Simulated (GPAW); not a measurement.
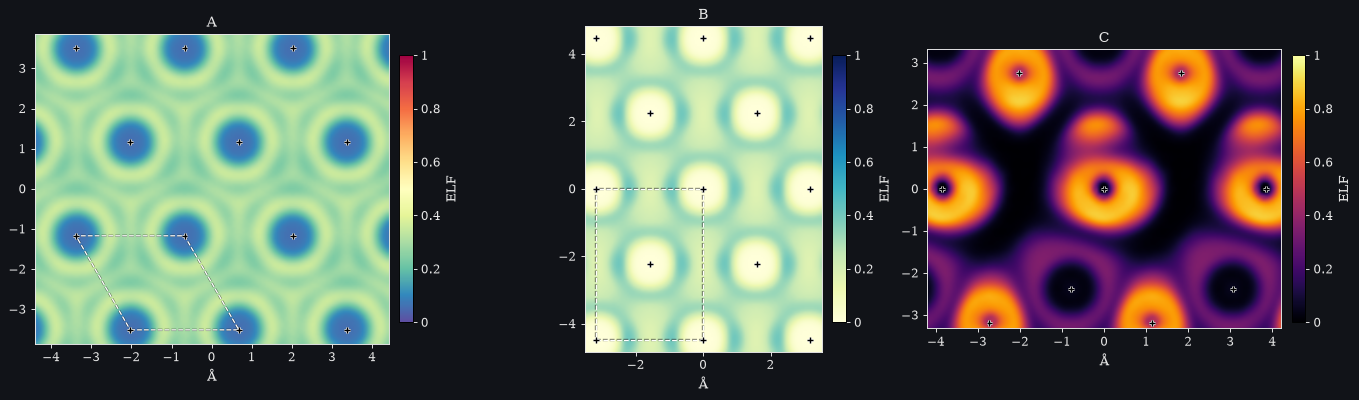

The ELF of 3 systems, each on a plane through atoms (crosses mark nuclei in the plane).

Theory: Kohn-Sham DFT of a periodic cell, PBE, GPAW PAW data sets (gpaw-data 1.2.1) (GPAW 26.7.0).

System 1: Ru, the (001) plane of the conventional cell. Space group P6₃/mmc; computed pressure about 4 GPa in this cell.

System 2: Pt, the (110) plane of the conventional cell. Space group Im-3m; a cell that goes back to a database of computed crystals (as listed there, or changed since), not necessarily the ambient phase.

System 3: HPbNO$_{4}$, the (010) plane of the conventional cell. Space group P1; a generated structure, not necessarily the stable one.

```
CELL_PARAMETERS angstrom
3.85707 0.00178 -0.03658
0.17353 4.33436 -0.01647
0.75803 0.83873 5.87662
ATOMIC_POSITIONS crystal
H 0.61511 0.89559 0.19844
Pb 0.64597 0.44651 0.91685
N 0.71474 0.23810 0.50058
O 0.16958 0.47007 0.77768
O 0.62919 0.97045 0.49845
O 0.56424 0.92583 0.03849
O 0.78022 0.42250 0.31951
```

**Match each panel to its system.**

Panel A is system 1, Ru: the plane holds Ru. Ru–Ru (2.71 Å): the ELF is about 0.30 at the midpoint (no localised pair shows between them). Panel B is system 2, Pt: the plane holds Pt. Pt–Pt (2.74 Å): the ELF is about 0.30 at the midpoint (no shared electron pair shows on this line). Panel C is system 3, HPbNO$_{4}$: the plane holds Pb and O. Pb–O (2.10 Å): the ELF peaks at about 0.75 in the valence shell of O, 0.6 Å from its nucleus, and drops to about 0.25 between the two atoms.

Timing: 3 timed runs behind this (PBE single point) took 11 s to 2.1 min of wall time each, on 1 to 8 threads or MPI ranks of various Arm Neoverse and Intel Xeon processors. The hosts were shared, so the times are rough.
